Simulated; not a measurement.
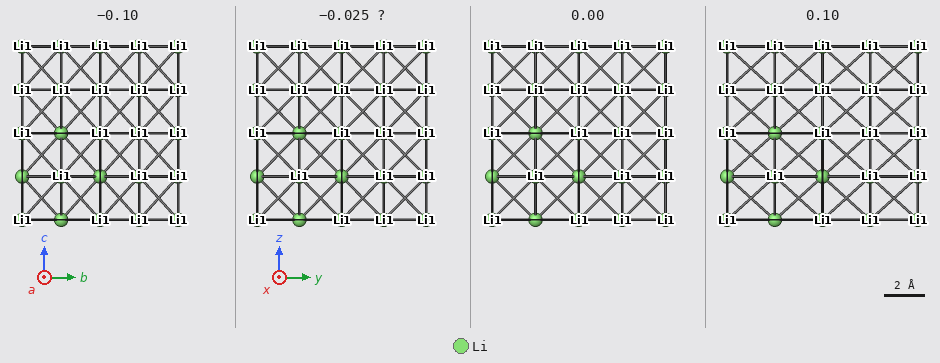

Energy scan for crystalline Li (Fm-3m), in which the cell is strained along y alone, with the atoms kept at their fractional coordinates. x, y and z are the Cartesian axes of the input. A ball-and-stick model of the conventional cell (4 times the calculation's cell), repeated 1 × 2 × 2 with one cell outlined, seen along the a axis. Lengths and directions refer to the drawn axes.

All numbers below come from DFT PBE+D3(BJ), scalar-relativistic, plane waves, PAW. Settings: plane-wave cutoff 420 eV; k-point mesh 18 × 18 × 18; occupations gaussian; smearing width 0.15 eV; no spin polarisation. Energies (free energies at the smearing named) are counted from the cell as listed in its source, which wasn't relaxed.

```csv
strain,ΔE (meV/atom)
−0.1000,−16.8
−0.0750,−14.2
−0.0500,−10.5
−0.0250,?
0.0000,0.0
0.0250,6.8
0.0500,14.6
0.0750,23.2
0.0875,27.9
0.1000,32.8
```

Estimate the missing energy from the other rows, and compare with the calculation.

A straight line between the two neighbours gives −5.2 meV/atom. A cubic through the four nearest rows (−0.0750, −0.0500, 0.0000, 0.0250) gives, with Lagrange weights, (−0.1667)(−14.2) + (0.6667)(−10.5) + (0.6667)(0.0) + (−0.1667)(6.8) = −5.8 meV/atom. The calculation gives −5.8 meV/atom, so the cubic is right to the digits shown and the straight line 0.6 meV/atom too high, as the curve bends upwards here.

The whole profile:

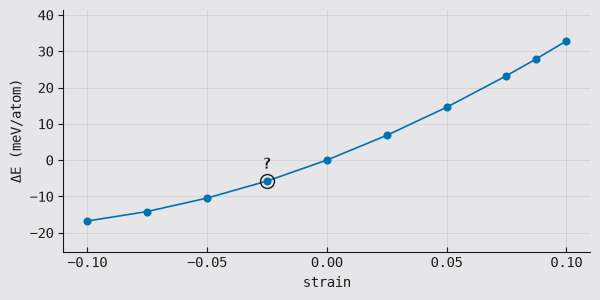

Cost: 10 of the runs behind this (PBE+D3(BJ) single point) needed 1.4 to 4.3 s of wall time each (median 3.2 s), on one thread (processor not recorded). Launch command: `dft run input.yaml --threads 1 --pin off --max-ram 1228MiB --backend cpu --events-out ev --progress --plain --runs-dir out`. The program was a development build.
